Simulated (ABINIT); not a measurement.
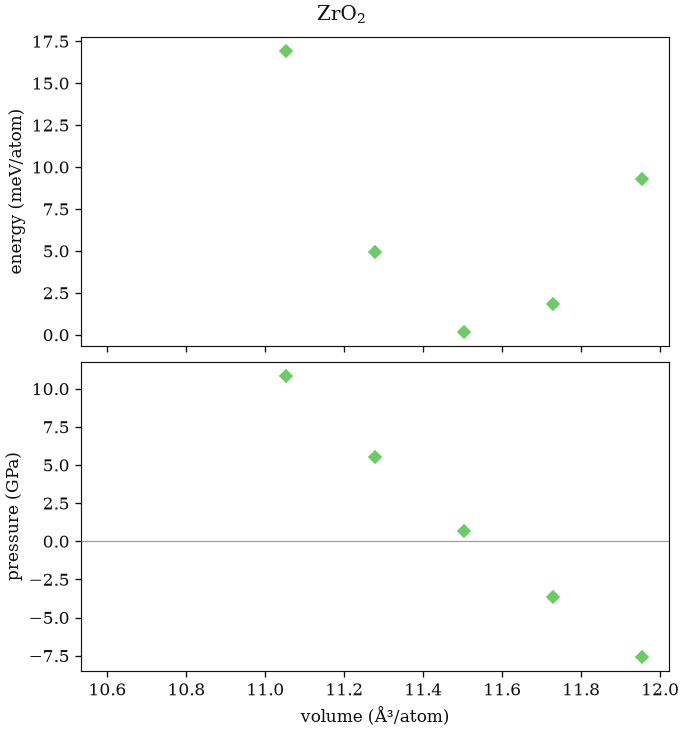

The plot gives the computed energy and pressure against volume for ZrO₂, space group Pca2_1 (No. 29).

The given structure:
```xyz
12
Lattice="5.2600 0.0000 0.0000 0.0000 5.0680 0.0000 0.0000 0.0000 5.0770" Properties=species:S:1:pos:R:3 pbc="T T T"
Zr    2.7878    3.7148    1.2692
Zr    2.4722    1.3532    3.8077
Zr    0.1578    1.3532    1.2692
Zr    5.1022    3.7148    3.8077
O     3.8345    2.3465    2.5385
O     1.4255    2.7215    0.0000
O     1.2045    2.7215    2.5385
O     4.0555    2.3465    0.0000
O     4.5289    4.7234    2.0003
O     0.7311    0.3446    4.5388
O     1.8989    0.3446    2.0003
O     3.3611    4.7234    4.5388
```

Calculation (ABINIT 10.8.3): plane-wave DFT, no spin polarisation; energies at scaled volumes of the given cell, shape and fractions fixed, counted from the fit's minimum, third-order Birch-Murnaghan fit. Level: PBE.

```
         setting                      value
          k mesh                      5×5×5
     occupations                Fermi–Dirac
  smearing width                    0.05 eV
      potentials           JTH PAW PBE v2.0
     wave cutoff                   625.9 eV
program settings  ecut fine grid 1224.51 eV
```

The points at volume 10.60 Å³/atom and 10.83 Å³/atom are left out of the plot. What values does the calculation give there?

```tsv
volume (Å³/atom)	energy (meV/atom)	pressure (GPa)
10.60	65.41	23.30
10.83	36.78	16.75
```

Caveats: pressures at fixed basis lie under the slope of the energies; the atomic fractions, and in a volume scan the shape, are frozen while scaling, which makes layered, chain and framework solids too stiff.

The PBE equation of state behind this (12 atoms in its input) took 20 min of wall time on 4 MPI ranks of Arm Neoverse V1. The command was `mpirun --bind-to none -np 4 abinit run.abi > log 2>&1`. The host was shared with other jobs, which can slow a run.
